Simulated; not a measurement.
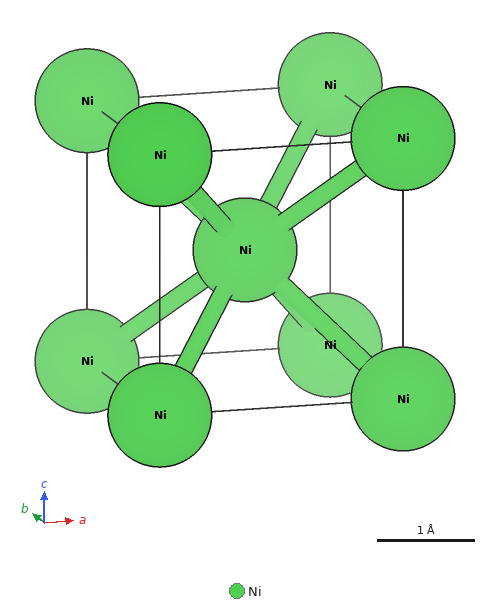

**Figure 1.** The structure as given in the input (ball-and-stick view of the cell 2 times as large as that of the calculation, set on its symmetry axes, seen slightly off an axis). Near neighbours in the crystal (not all of them lie inside the picture): Ni has 8 Ni at 2.31 Å.

Single-point calculation of Ni

Ni (I4/mmm, 1 atom in the cell), computed with DFT PBEsol, scalar-relativistic, plane waves, PAW, spin-polarised.

The structure derives from a Materials Project entry. It belongs to a series of runs on one base structure; here: strain -0.0500 x Voigt [1, 1, 0, 0, 0, 0], atoms carried along. Figures and captions count atoms from 1; the log counts them from 0 in places.

## Input
```yaml
crystal:
  lattice:
    - [-1.3086608919, 1.3086608919, 1.3775377809]
    - [1.3086608919, -1.3086608919, 1.3775377809]
    - [1.3086608919, 1.3086608919, -1.3775377809]
  atoms:
    - { symbol: Ni, position: [0.0, 0.0, 0.0], spin: 0.6 }
basis:
  ecutwfc: 420
kpoints:
  mp_grid: { grid: [30, 30, 30] }
hamiltonian:
  xc: pbesol
scf:
  occupations: { method: gaussian, width: 0.15 }
output:
  forces: true
  stress: true
  eigenvalues: true
  populations: true
  write_density: true
  write_potential: true
  elf: true
  volumetric_format: npy
magnetization:
  spin_polarized: true
```

Machine: 1 thread of Oxide Virtual Turin-like (Zen 5), 32 GiB of memory available, shared host.

Launched with:
```bash
dft run input.yaml --threads 1 --pin off --max-ram 2560MiB --backend cpu --events-out ev --progress --plain --runs-dir out
```

## Output
```
Engine: dft, x86_64-unknown-linux-gnu
Pseudopotentials: kind: paw
Pseudopotential: Ni, paw, valence charge 18, recommended cutoff 420 eV (normal), Ni.paw
Functional definition: PBEsol
  exchange = pbesol_x
  correlation = pbesol_c
Crystal: 1 atoms, lattice volume = 9.437 Å³
Basis set: ecut = 420 eV, 185 PW (Γ), exchange–correlation on 32×32×32 points (8 copies of the dense FFT grid, shifted against one another)
Bands: 14, of which v1, the nominal top of the filled ones, is band 9 counted from 1 (8 counted from 0)
Symmetry: 16 space group operations
Space group: I4/mmm (ITA 139), of the structure as read, at distance tolerance 2.1e-5 Å
Magnetic group: BNS 139.531 (UNI 1191), of the structure as read, at distance tolerance 2.1e-5 Å
k-points: 1992 of 27000
Non-local potential: Ni, projectors of the file, l = 0: 3, l = 1: 2, l = 2: 3, l = 3: 1
PAW form: soft (Blöchl's): semilocal exchange-correlation on the pseudo side does not see the compensation charge
PAW frozen core: Ni, regenerated for the run's functional, and the local potential with it (the file was generated under x = pbe(κ = 0.804, μ = 0.2195149727645171), c = pbe(β = 0.06672455060314922))
PAW one-centre angular grid: Ni, 590 points (default); XC on 64 Gauss nodes
Initial density: superposition of atomic densities (chi_scale 0.1, normalization cell)
Starting moments: Σ|m| = 0.6 μB on 1 of 1 site
Initial wavefunctions: pseudopotential atomic-orbital guess
Functional: x = pbesol(κ = 0.804, μ = 0.12345679012345678), c = pbesol(β = 0.046)
SCF iter   1: F=—  HF=-5803.866782 eV  |F-HF|=—  |Δ(HF+E_count)|=         —  Δρ=8.26e-2 (↑8.26e-2 ↓7.76e-2)  dr2=1.38e0  dr2_m=5.13e-3  M=0.488 μB ∫|m|=0.505 μB  β_m=0.30  ethr=3.10e-3  ⟨swp⟩=5.0  Hψ=286428  notcnv=0
Mixer restart at iter 1: flushing history
preconditioner: auto → none  [metal: Δε(μ)=0.000 eV  Ē_g=17.583 eV  σ=0.150 eV  W_gap=0.00  n_scr=0 (ndim 8)  ℏωp=38.2 eV  f_vac=0.000  D(μ)=2.15/eV (n_scr^D=42)]
SCF iter   2: F=—  HF=-5803.605473 eV  |F-HF|=—  |Δ(HF+E_count)|=   2.61e-1  Δρ=5.79e-2 (↑5.79e-2 ↓3.78e-2)  dr2=3.87e-1  dr2_m=1.14e-2  M=0.547 μB ∫|m|=0.573 μB  β_m=0.25  ethr=3.10e-3  ⟨swp⟩=3.4  Hψ=136891  notcnv=0  defer=2259
SCF iter   3: F=—  HF=-5803.835539 eV  |F-HF|=—  |Δ(HF+E_count)|=   2.30e-1  Δρ=1.93e-2 (↑1.93e-2 ↓1.26e-2)  dr2=2.68e-2  dr2_m=3.85e-3  M=0.528 μB ∫|m|=0.555 μB  β_m=0.58  ethr=2.15e-3  ⟨swp⟩=2.7  Hψ=95441  notcnv=0  defer=2332
SCF iter   4: F=—  HF=-5804.638762 eV  |F-HF|=—  |Δ(HF+E_count)|=   8.03e-1  Δρ=2.72e-2 (↑1.26e-2 ↓2.72e-2)  dr2=7.94e-2  dr2_m=6.23e-3  M=0.464 μB ∫|m|=0.499 μB  β_m=0.58  ethr=1.49e-4  ⟨swp⟩=2.3  Hψ=115329  notcnv=0  defer=2375
SCF iter   5: F=—  HF=-5804.699773 eV  |F-HF|=—  |Δ(HF+E_count)|=   6.10e-2  Δρ=2.15e-2 (↑9.28e-3 ↓2.15e-2)  dr2=4.69e-2  dr2_m=4.21e-3  M=0.439 μB ∫|m|=0.473 μB  β_m=0.34  ethr=1.49e-4  ⟨swp⟩=1.2  Hψ=72737  notcnv=0  defer=2343
SCF iter   6: F=—  HF=-5804.688959 eV  |F-HF|=—  |Δ(HF+E_count)|=   1.08e-2  Δρ=4.93e-3 (↑3.69e-3 ↓4.93e-3)  dr2=2.08e-4  dr2_m=1.23e-3  M=0.409 μB ∫|m|=0.440 μB  β_m=0.83  ethr=1.49e-4  ⟨swp⟩=2.1  Hψ=75181  notcnv=0  defer=1470
SCF iter   7: F=-5804.796488 eV  HF=-5804.795433 eV  |F-HF|=1.06e-3  |Δ(HF+E_count)|=   1.06e-1  Δρ=4.06e-3 (↑2.62e-3 ↓4.06e-3)  dr2=1.15e-4  dr2_m=9.58e-4  M=0.373 μB ∫|m|=0.406 μB  β_m=0.92  ethr=1.15e-6  ⟨swp⟩=3.0  Hψ=124853  notcnv=0  defer=748
SCF iter   8: F=-5804.796595 eV  HF=-5804.796251 eV  |F-HF|=3.44e-4  |Δ(HF+E_count)|=   8.18e-4  Δρ=9.05e-4 (↑9.05e-4 ↓6.63e-4)  dr2=7.99e-6  dr2_m=4.91e-5  M=0.353 μB ∫|m|=0.385 μB  β_m=0.64  ethr=6.39e-7  ⟨swp⟩=1.5  Hψ=78885  notcnv=0  defer=810
SCF iter   9: F=-5804.796684 eV  HF=-5804.796552 eV  |F-HF|=1.31e-4  |Δ(HF+E_count)|=   3.01e-4  Δρ=9.31e-4 (↑2.99e-4 ↓9.31e-4)  dr2=2.00e-5  dr2_m=3.07e-5  M=0.346 μB ∫|m|=0.377 μB  β_m=0.52  ethr=4.44e-8  ⟨swp⟩=2.2  Hψ=74887  notcnv=0  defer=798
SCF iter  10: F=-5804.796678 eV  HF=-5804.796575 eV  |F-HF|=1.03e-4  |Δ(HF+E_count)|=   2.27e-5  Δρ=5.03e-4 (↑4.73e-4 ↓5.03e-4)  dr2=3.73e-5  dr2_m=2.40e-6  M=0.340 μB ∫|m|=0.370 μB  β_m=0.76  ethr=4.44e-8  ⟨swp⟩=2.2  Hψ=81310  notcnv=0  defer=760
SCF iter  11: F=-5804.796702 eV  HF=-5804.796701 eV  |F-HF|=6.19e-7  |Δ(HF+E_count)|=   1.26e-4  Δρ=2.22e-4 (↑7.58e-5 ↓2.22e-4)  dr2=1.19e-6  dr2_m=1.88e-6  M=0.340 μB ∫|m|=0.370 μB  β_m=0.88  ethr=4.44e-8  ⟨swp⟩=2.0  Hψ=90912  notcnv=0  defer=857
SCF iter  12: F=-5804.796703 eV  HF=-5804.796703 eV  |F-HF|=1.26e-7  |Δ(HF+E_count)|=   1.55e-6  Δρ=9.28e-5 (↑9.28e-5 ↓3.31e-5)  dr2=2.09e-7  dr2_m=3.32e-7  M=0.337 μB ∫|m|=0.367 μB  β_m=0.94  ethr=6.60e-9  ⟨swp⟩=1.5  Hψ=72275  notcnv=0  defer=867
SCF iter  13: F=-5804.796703 eV  HF=-5804.796703 eV  |F-HF|=2.16e-7  |Δ(HF+E_count)|=   4.12e-8  Δρ=9.37e-5 (↑1.42e-5 ↓9.37e-5)  dr2=4.50e-7  dr2_m=2.08e-7  M=0.336 μB ∫|m|=0.366 μB  β_m=0.87  ethr=1.16e-9  ⟨swp⟩=2.0  Hψ=75381  notcnv=0  defer=873
SCF iter  14: F=-5804.796703 eV  HF=-5804.796703 eV  |F-HF|=6.88e-9  |Δ(HF+E_count)|=   4.76e-8  Δρ=1.64e-5 (↑3.99e-6 ↓1.64e-5)  dr2=2.05e-8  dr2_m=3.97e-9  M=0.337 μB ∫|m|=0.367 μB  β_m=0.77  ethr=1.16e-9  ⟨swp⟩=1.9  Hψ=74151  notcnv=0  defer=863
SCF iter  15: F=-5804.796703 eV  HF=-5804.796703 eV  |F-HF|=2.41e-9  |Δ(HF+E_count)|=   4.12e-9  Δρ=5.03e-6 (↑5.03e-6 ↓2.51e-6)  dr2=3.02e-9  dr2_m=1.68e-10  M=0.337 μB ∫|m|=0.367 μB  ethr=1.14e-10  ⟨swp⟩=7.4  Hψ=314418  notcnv=0
SCF 1 converged in 15 iterations: F = -5804.796703 eV  dr2 = 3.02e-9
  greatest PAW one-centre occupation: 1.001 electrons in one spin orbital (limit 2), on the Ni atom at site 0 (counted from 0), in its partial waves of l = 1
```

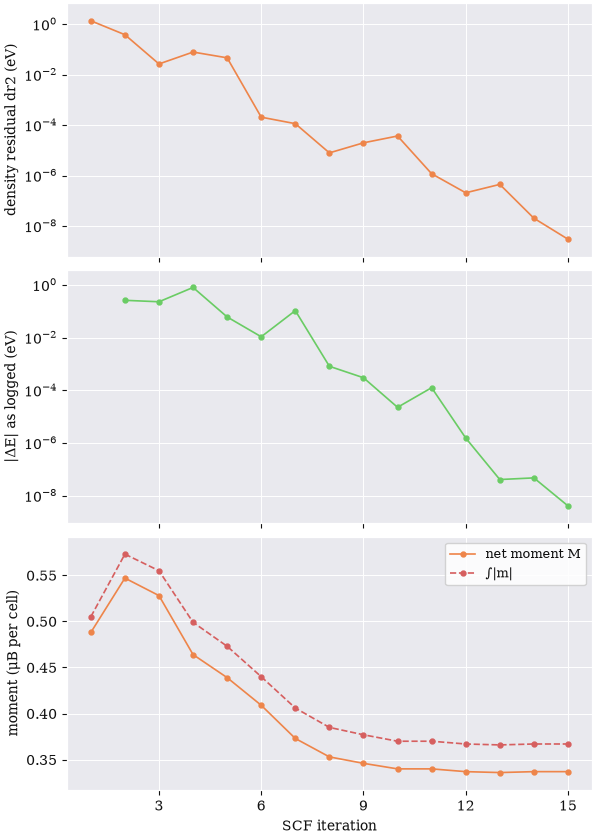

**Figure 2.** Convergence of the self-consistent field: density residual dr2, size of the energy change and magnetic moment against the SCF iteration. The residual falls unevenly and jumps up by a factor of two or more 3 times on the way down. The net moment goes from 0.5 to 0.3 μB per cell.

```
at 3 of the mixer's solves, the last at iteration 8, it left a direction of its history that read negative out of its fit and stepped the other way along it
the search or the solves at the SCF's close seem to have found levels that the self-consistency loop had missed (the run counts 1). By its estimate they hold under 1e-12 electrons; where the run keeps them, the occupations were computed again with them
SCF converged after 15 iterations
Magnetization: 0.3370 μB (9.1685 up, 8.8315 down)
Absolute magnetization: 0.3673 μB (∫|ρ↑−ρ↓|, with the PAW one-centre terms)
Spin contamination: 0.0018 ħ² per cell (⟨S²⟩ above its minimum at these occupations)
Per-site moments (μB) at R_I (Å): [(0.3510299415131423, 0.9516864907385035)]
Free energy (F): -5804.796703 eV
Harris-Foulkes:  -5804.796703 eV  (|F-HF|=2.41e-9)
Internal energy: -5804.778425 eV  (E = F + TS)
E sigma→0 (E₀):  -5804.787564 eV
Entropy (-TS):   -0.018278 eV (-18.278 meV/atom)
Fermi energy:    21.303709 eV
--- Per-component energies (eV) ---
  E_band       = -228.313287
  E_kinetic    = 285.856973
  E_local      = -3199.786344  (includes V_loc(G=0)·N_el)
  E_nonlocal   = 636.221407
  E_hartree    = 1341.288543
  E_xc         = -85.925676
  E_vxc        = -111.254363  (∫ρ·V_xc dr)
  E_paw        = -1594.188383  (= ΣΔE_a)
  E_vpaw       = -521.932500  (= ΣTr[D̂ρ^β])
  E_aug_tail   = 0.000407  (compensation charges beyond the density's cutoff)
  E_ewald      = -3188.442642
  E_core_change = 0.197289  (= ΣΔE_core)
  E_smearing   = -0.018278  (= −TS)
  E_closure    = 0.000000  (closes the sum)
  Σ components = -5804.796703   (vs F -5804.796703, Δ=0.00e0)
--- Forces (eV/Å), atoms counted from 1 ---
  atom   1  Ni     0.00000000     0.00000000    -0.00000000
  max |Σ_I F_I| component: 4.62e-32 eV/Å
--- Stress (GPa, compression-positive) ---
       27.357692       0.000000       0.000000
        0.000000      27.357692      -0.000000
        0.000000      -0.000000      31.417508
  P = ⅓ Tr σ = 28.7110 GPa (287.110 kbar)
--- Band table (eV; the first three rows and the last of 3984) ---
  k-point 0 ↑: bands = ["-81.8831", "-42.2093", "-42.2093", "-42.1904", "11.2760", "18.6468", "18.6468", "18.9611", "20.2485", "20.6087", "48.1162", "49.3301", "49.3301", "54.2410"]
  k-point 1 ↑: bands = ["-81.8823", "-42.2135", "-42.2094", "-42.1919", "11.3293", "18.6312", "18.6738", "18.9580", "20.2522", "20.5947", "48.0682", "48.9845", "49.1962", "54.1382"]
  k-point 2 ↑: bands = ["-81.8800", "-42.2259", "-42.2097", "-42.1964", "11.4882", "18.5851", "18.7541", "18.9474", "20.2635", "20.5560", "47.9341", "48.0730", "48.7929", "53.5391"]
  k-point 1991 ↓: bands = ["-81.3258", "-42.0724", "-42.0470", "-42.0470", "16.3923", "16.5098", "21.6804", "21.7797", "21.7797", "30.5083", "32.7224", "32.7224", "37.7385", "39.0584"]
--- Löwdin populations: 1 site ---
  site symbol       q [e]    m [muB]
     0     Ni     17.7774     0.3485
  spilling = 0.012369 (of n_electrons = 18.000000)
```

## File populations.tsv
```
# site	symbol	l	j	q_up	q_dn
# orbitals = lowdin
# n_electrons = 18.000000
# spilling = 0.012369
0	Ni	0_3S	-	0.997057	0.997094
0	Ni	0_4S	-	0.459977	0.463763
0	Ni	1_3P	-	2.998606	2.998534
0	Ni	2_3D	-	4.607309	4.255021
```

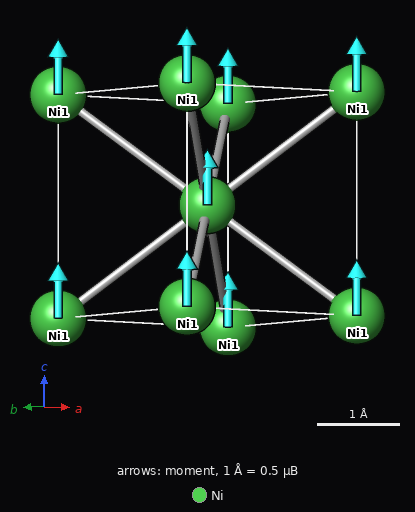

**Figure 3.** Magnetic moments of the sites as teal arrows (ball-and-stick view of the cell 2 times as large as that of the calculation, set on its symmetry axes, seen at an oblique angle; atoms are numbered from 1 in the order of the input); small moments hardly show. The run is collinear, so the axis drawn is arbitrary. Site moments: Ni1 (0.35 μB). They are counted near the atoms and needn't add up to the moment of the cell.

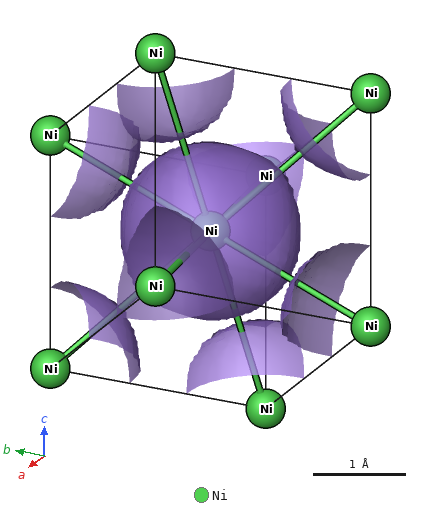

**Figure 4.** Isosurface of the valence electron density at 0.5 e/Å³ (purple), seen at an oblique angle. Sticks mark near contacts. The outline is the cell set on symmetry axes. At this value the density breaks into separate islands; it holds about 90 % of the electrons treated as valence (semicore included). It is pinched off along the Ni–Ni (2.31 Å) contacts. On the grid the lowest density along these lines, outside the cores, is 0.42 e/Å³ (Ni–Ni, 2.31 Å). In a PAW calculation such maps are meaningful between the atoms, not at the nuclei.

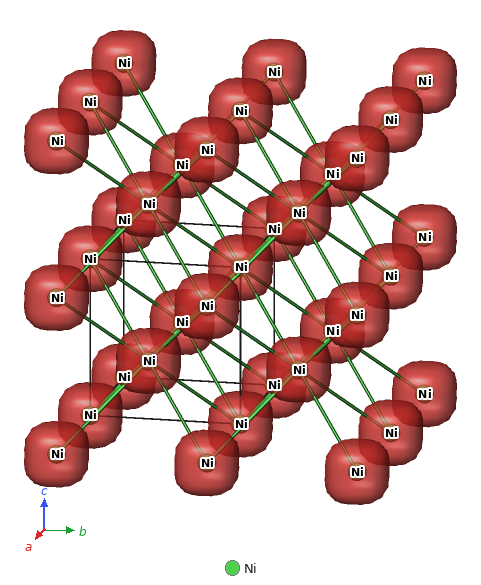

**Figure 5.** Isosurface of the spin density at +0.1 e/Å³ (red), seen slightly off an axis. Sticks mark near contacts. The outline is the cell set on symmetry axes. The cell of the calculation (1 atoms) carries 0.3 μB net.

## Summary

- outcome: converged
- space group (tolerance 0.01 Å): I4/mmm (139)
- electrons treated: 18
- free energy: −5804.7967 eV
- Fermi energy: 21.304 eV
- gap on the k-point mesh: none (metallic)
- net moment of the cell: 0.34 μB
- integrated absolute moment: 0.37 μB
- pressure: 28.71 GPa
- largest force (length of the vector): under 0.001 eV/Å
- wall time: 58 s
- peak memory: 0.81 GiB

## Notes

The cell is under a pressure of 29 GPa at this level, so it is not at its volume of zero pressure.
